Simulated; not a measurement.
Run report: Co5Si8, geometry relaxation (part 1 of 4)

- system: Co5Si8 (slab, 13 atoms in the cell)
- method: DFT PBEsol, scalar-relativistic, plane waves, PAW, spin-polarised

The structure derives from an entry of the Crystallography Open Database. The input holds or restrains some coordinates. It belongs to a series of runs on one base structure; here: Co put at a top Co site. Figures and captions count atoms from 1; the log counts them from 0 in places.

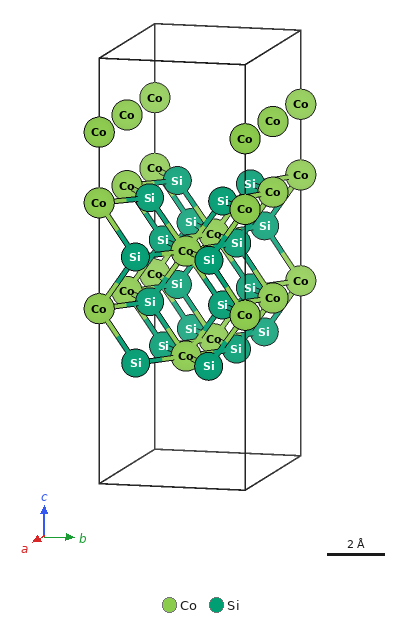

Figure 1. The structure as given in the input (ball-and-stick view of the 2 × 1 repeat of the cell, with the vacuum cut short, seen slightly off an axis). An atom can appear more than once, as a periodic image.

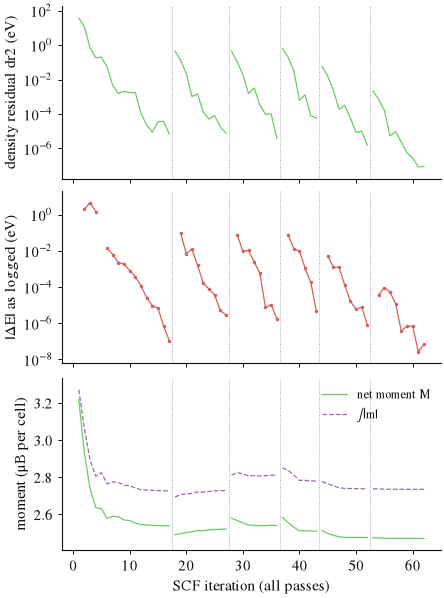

Figure 2. Convergence of the self-consistent field: density residual dr2, size of the energy change and magnetic moment against the SCF iteration. The dotted lines part the SCF passes of the relaxation: geometry steps, rejected trials and re-solves on a re-selected basis. The 6 passes take 7 to 17 iterations each, 62 in all. The net moment goes from 3.2 to 2.5 μB per cell.

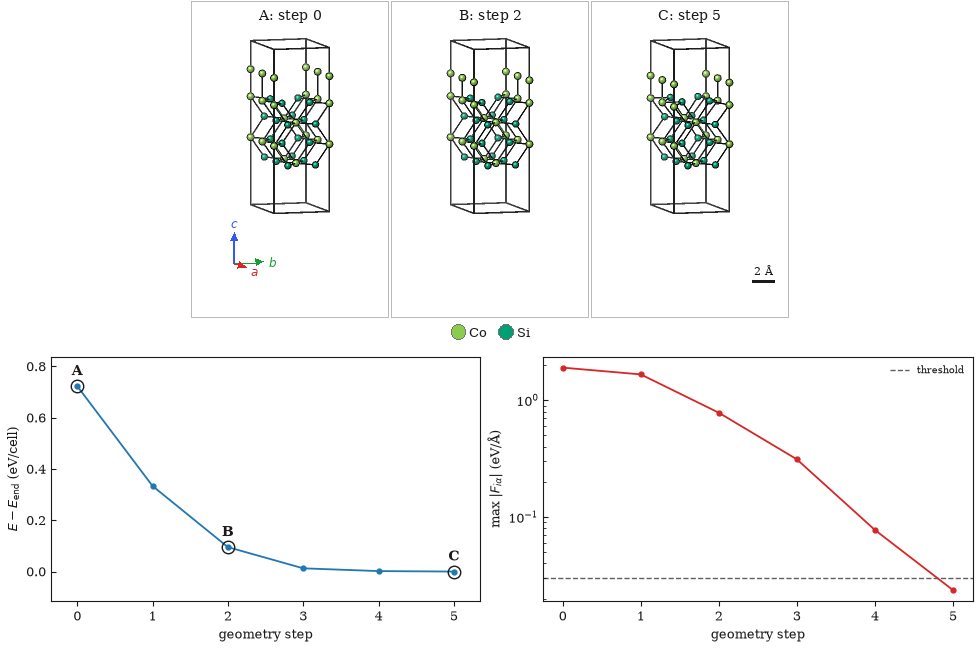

Figure 3. Frames of the restrained relaxation (ball-and-stick view of the 2 × 1 repeat of the cell, with the vacuum cut short, seen slightly off an axis) above the curves, on which the letters mark them (the first geometry is step 0 here and step 1 in the log).

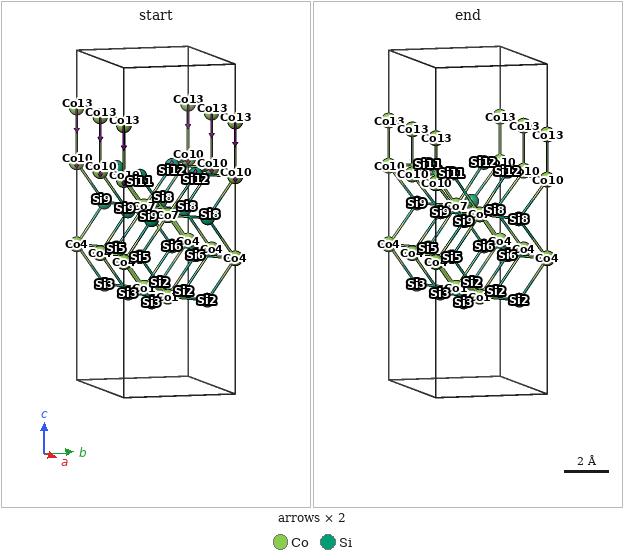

Figure 4. Before (left) and after (right) the restrained relaxation, at one scale (ball-and-stick view of the 2 × 1 repeat of the cell, with the vacuum cut short, seen slightly off an axis). The pink arrows give the displacements, magnified 2 times. Over 5 geometry steps the energy falls by 0.723 eV per cell of the calculation. Largest force component left free by the constraints: 1.9 eV/Å at the start, 0.024 eV/Å at the end. The largest move is that of Co13, 0.60 Å. Largest moves by element: Co 0.60 Å, Si 0.13 Å. The lattice vectors keep their values. Among the contacts that change: Co10–Co13 2.520 → 2.075 Å, Co7–Si11 2.275 → 2.347 Å, Si8–Co10 2.290 → 2.224 Å, Si5–Co7 2.287 → 2.320 Å. Among the angles that change: Co7–Si12–Co10 111.2° → 104.3°, Co4–Si9–Co10 110.2° → 106.3°, Co4–Si9–Co7 108.4° → 110.6°. (Atoms are counted from 1 in the order of the input.)

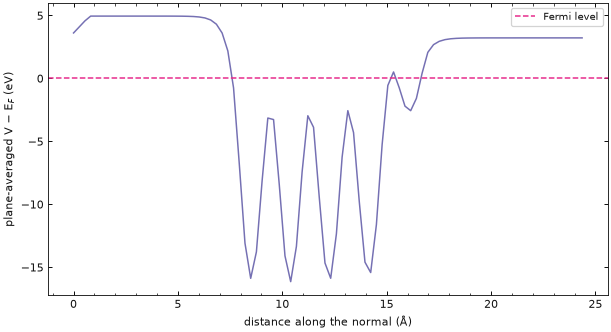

Figure 5. Plane average of the electrostatic potential energy of an electron across the cell, from the Fermi level. The vacuum level lies 3.21 eV above the Fermi level on the upper side and 4.94 eV on the lower.

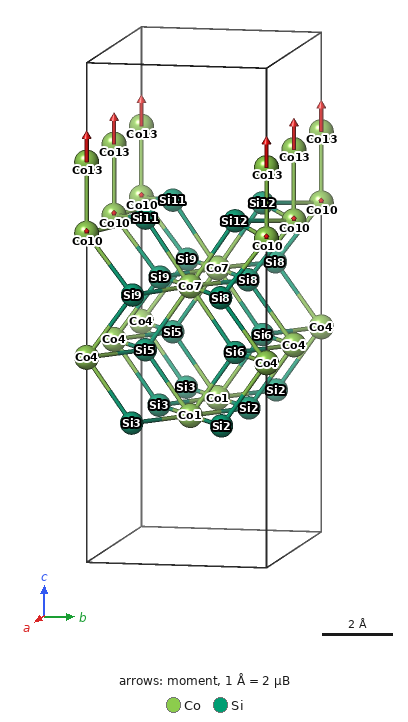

Figure 6. Magnetic moments of the sites as red arrows (ball-and-stick view of the 2 × 1 repeat of the cell, with the vacuum cut short, seen slightly off an axis; atoms are numbered from 1 in the order of the input); small moments hardly show. The run is collinear, so the axis drawn is arbitrary. Site moments: Co13 (1.87 μB); Co10 (0.32 μB). They are counted near the atoms and needn't add up to the moment of the cell.

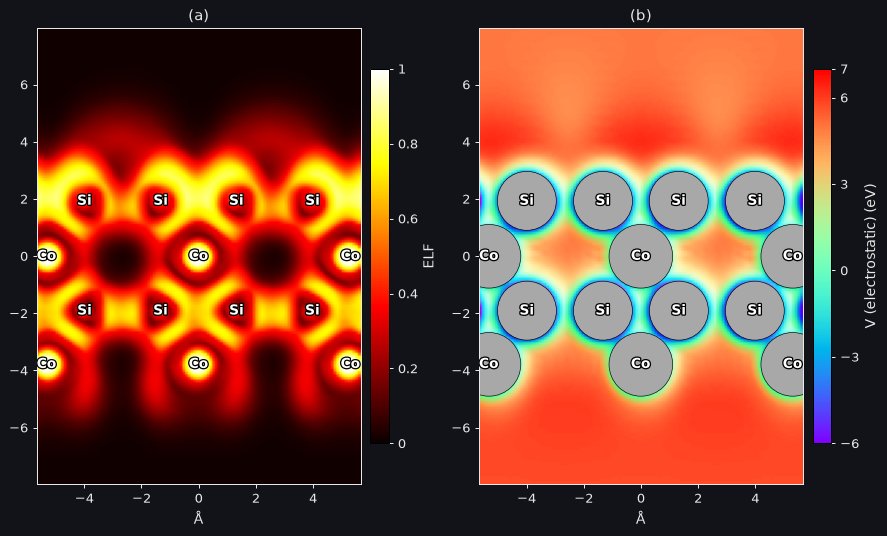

Figure 7. (a) ELF; (b) electrostatic potential energy of an electron on the (100) plane of the calculation cell, a cut from vacuum to vacuum. Grey discs, where drawn, cover atomic cores. Co–Si (2.30 Å): the ELF peaks at about 0.75 between the atoms. Co–Si (2.35 Å): the ELF is about 0.50 at the midpoint. The strong features right at Co lie inside the PAW spheres (semicore, d or f shells) and say nothing about bonding. The plotted fields are those of the smooth pseudo-waves, so they aren't physical inside the PAW spheres.

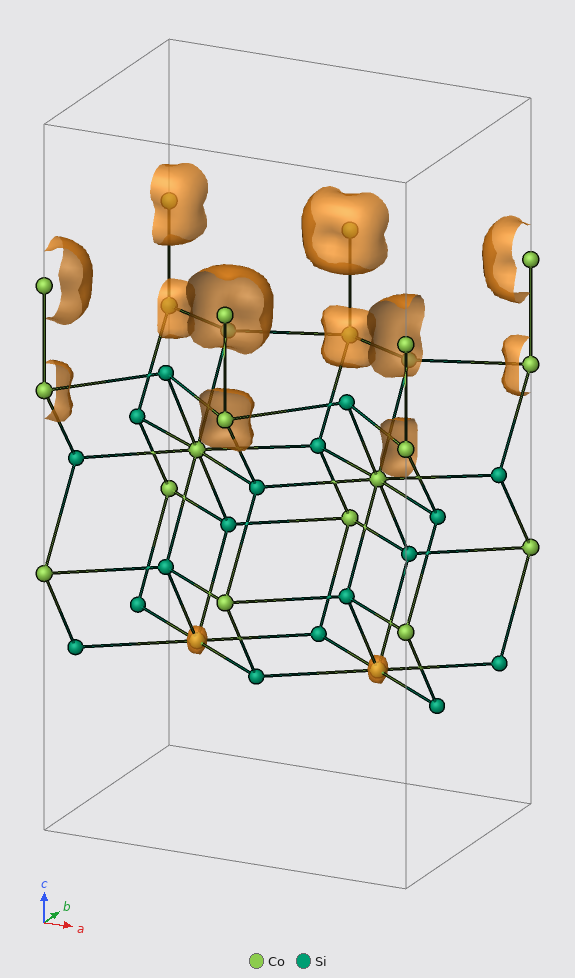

Figure 8. Isosurfaces of the spin density at +0.1 (orange) and −0.1 e/Å³ (purple), seen slightly off an axis. Sticks mark near contacts. The largest spin moments sit on Co: +1.9 μB in one cell of 13 atoms. The cell of the calculation (13 atoms) carries 2.5 μB net. Only one sign reaches the isovalue.

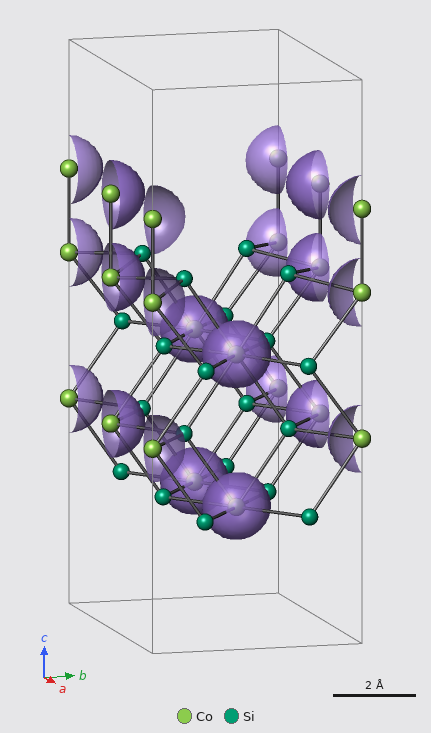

Figure 9. Isosurface of the valence charge density (pseudo) at 1 e/Å³ (purple), seen slightly off an axis. Sticks mark near contacts. At this value the density breaks into separate islands; it holds about 60 % of the electrons treated as valence (semicore included). It is pinched off along the Co–Co (2.07 Å), Co–Si (2.22 Å), Co–Si (2.29 Å) and Co–Si (2.35 Å) contacts. On the grid the lowest density along these lines, outside the cores, is 0.72 e/Å³ (Co–Co, 2.07 Å), 0.52 e/Å³ (Co–Si, 2.22 Å), 0.49 e/Å³ (Co–Si, 2.29 Å) and 0.45 e/Å³ (Co–Si, 2.35 Å).

The input and output of the run follow.

**Input file**
```yaml
crystal:
  lattice:
    - [3.7565103887, 0.0, 0.0]
    - [0.0, 5.3125079389, 0.0]
    - [0.0, 0.0, 24.6347655831]
  atoms:
    - { symbol: Co, position: [0.5, 0.5, 0.3450408315] }
    - { symbol: Si, position: [0.0, 0.75, 0.3450408315] }
    - { symbol: Si, position: [0.0, 0.25, 0.3450408315] }
    - { symbol: Co, position: [0.0, 0.0, 0.4212849179] }
    - { symbol: Si, position: [0.5, 0.25, 0.4212849179] }
    - { symbol: Si, position: [0.5, 0.75, 0.4212849179] }
    - { symbol: Co, position: [0.5, 0.5, 0.4968790777] }
    - { symbol: Si, position: [0.0, 0.7520074714, 0.4984957436] }
    - { symbol: Si, position: [0.0, 0.2479925286, 0.4984957436] }
    - { symbol: Co, position: [0.0, 0.0, 0.5745077881] }
    - { symbol: Si, position: [0.5, 0.2493189219, 0.5717684362] }
    - { symbol: Si, position: [0.5, 0.7506810781, 0.5717684362] }
    - { symbol: Co, position: [0.0, 0.0, 0.6768022464], spin: 3.0 }
basis:
  ecutwfc: 420
kpoints:
  mp_grid: { grid: [8, 6, 1] }
hamiltonian:
  xc: pbesol
scf:
  occupations: { method: gaussian, width: 0.1 }
output:
  forces: true
  eigenvalues: true
  populations: true
  write_density: true
  write_potential: true
  elf: true
  volumetric_format: npy
magnetization:
  spin_polarized: true
relax:
  adjacent_minimum: "off"
  f_tol: 0.03
  max_steps: 70
  constraints: [{ sites: [0, 1, 2, 3, 4, 5] }]
efield:
  axis: 3
  dipole_correction: true
  ramp_width: 0.04
```

Launch command:
```bash
dft run input.yaml --threads 2 --pin off --max-ram 5120MiB --backend cpu --events-out ev --progress --plain --runs-dir out
```

**The program's output**
```
Engine: dft, aarch64-unknown-linux-gnu
Pseudopotentials: kind: paw
Pseudopotential: Co, paw, valence charge 17, recommended cutoff 420 eV (normal), Co.paw
Pseudopotential: Si, paw, valence charge 4, recommended cutoff 420 eV (normal), Si.paw
Functional definition: PBEsol
  exchange = pbesol_x
  correlation = pbesol_c
Crystal: 13 atoms, lattice volume = 491.623 Å³
Basis set: ecut = 420 eV, 9615 PW (Γ), exchange–correlation on 54×72×360 points (8 copies of the dense FFT grid, shifted against one another)
Bands: 73, of which v1, the nominal top of the filled ones, is band 59 counted from 1 (58 counted from 0)
Symmetry: 4 space group operations
k-points: 20 of 48
Non-local potential: Co, projectors of the file, l = 0: 3, l = 1: 2, l = 2: 3, l = 3: 1
Non-local potential: Si, projectors of the file, l = 0: 2, l = 1: 2, l = 2: 2
PAW form: soft (Blöchl's): semilocal exchange-correlation on the pseudo side does not see the compensation charge
PAW frozen core: Co, regenerated for the run's functional, and the local potential with it (the file was generated under x = pbe(κ = 0.804, μ = 0.2195149727645171), c = pbe(β = 0.06672455060314922))
PAW frozen core: Si, regenerated for the run's functional, and the local potential with it (the file was generated under x = pbe(κ = 0.804, μ = 0.2195149727645171), c = pbe(β = 0.06672455060314922))
PAW one-centre angular grid: Co, 590 points (default); XC on 64 Gauss nodes
PAW one-centre angular grid: Si, 110 points (default); XC on 64 Gauss nodes
Initial density: superposition of atomic densities (neutral atoms: chi_scale 0, normalization atom)
Starting moments: Σ|m| = 3 μB on 1 of 13 sites
Initial wavefunctions: pseudopotential atomic-orbital guess
Functional: x = pbesol(κ = 0.804, μ = 0.12345679012345678), c = pbesol(β = 0.046)
```

Run time: the PBEsol relaxation behind this (13 atoms in its input) took 16 min of wall time on 2 threads of Arm Neoverse V1, with a peak memory of 1.4 GiB. The host was shared with other jobs. The program was a development build.
